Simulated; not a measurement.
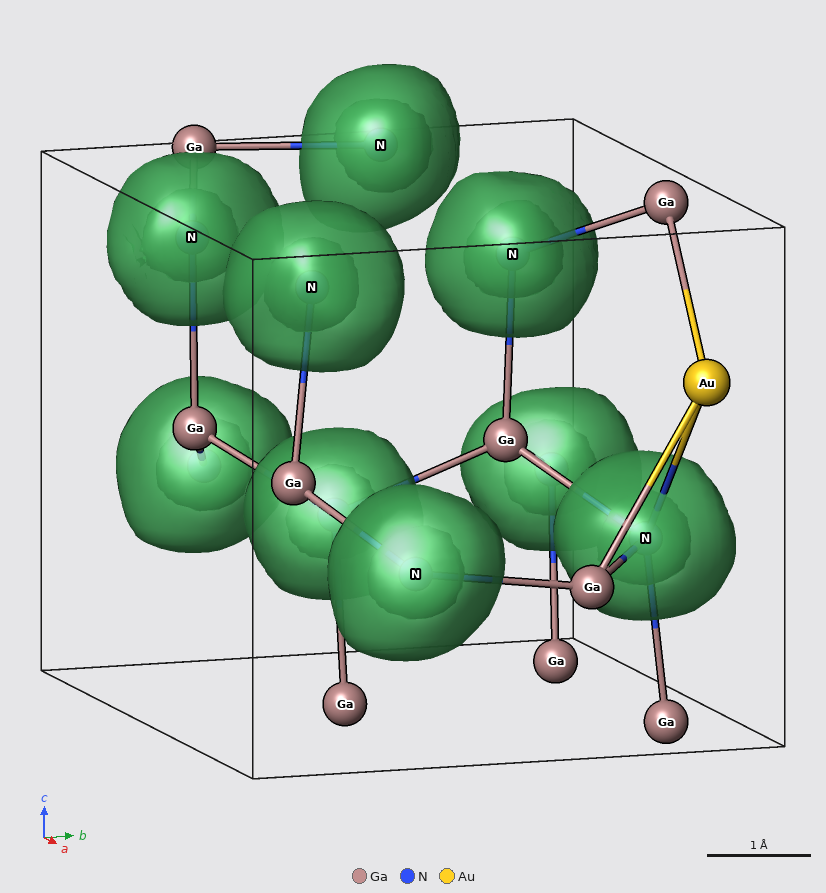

Figure 1: Ga$_{8}$AuN$_{8}$ (cell with a defect). Isosurface of the electron localisation function at 0.7 (green), seen slightly off an axis. Only the valence region is drawn (cores and ρ < 0.01 e/Å³ removed). Sticks mark near contacts.

Computed without spin polarisation; PAW files of the earlier set (soft_1).

Level of theory: DFT PBEsol, scalar-relativistic, plane waves, PAW.

Core electrons are frozen (PAW), and the valence fields are smoothed inside the atomic spheres.

### Where are the electrons localised?

The ELF exceeds this value in eight regions wrapped around N (the valence shell of each), counted in one cell of 17 atoms. Any copies at cell faces, edges or corners count once. Along the contacts the grid gives the following. Ga–N (1.84 Å): the ELF peaks at about 0.85 in the valence shell of N, 0.6 Å from its nucleus, and is about 0.50 at the midpoint. Au–N (2.04 Å): the ELF peaks at about 0.75 in the valence shell of N, 0.6 Å from its nucleus, and drops to about 0.25 between the two atoms.

Run time: the PBEsol relaxation behind this (17 atoms in its input) took 46 s (wall time) on 4 threads of AMD EPYC 9R45 (Zen 5), with a peak memory of 0.94 GiB. The command was `dft run input.yaml --threads 4 --pin off --max-ram 10240MiB --backend cpu --events-out ev --progress --plain --runs-dir out`. The host was shared, and the program was a development build.
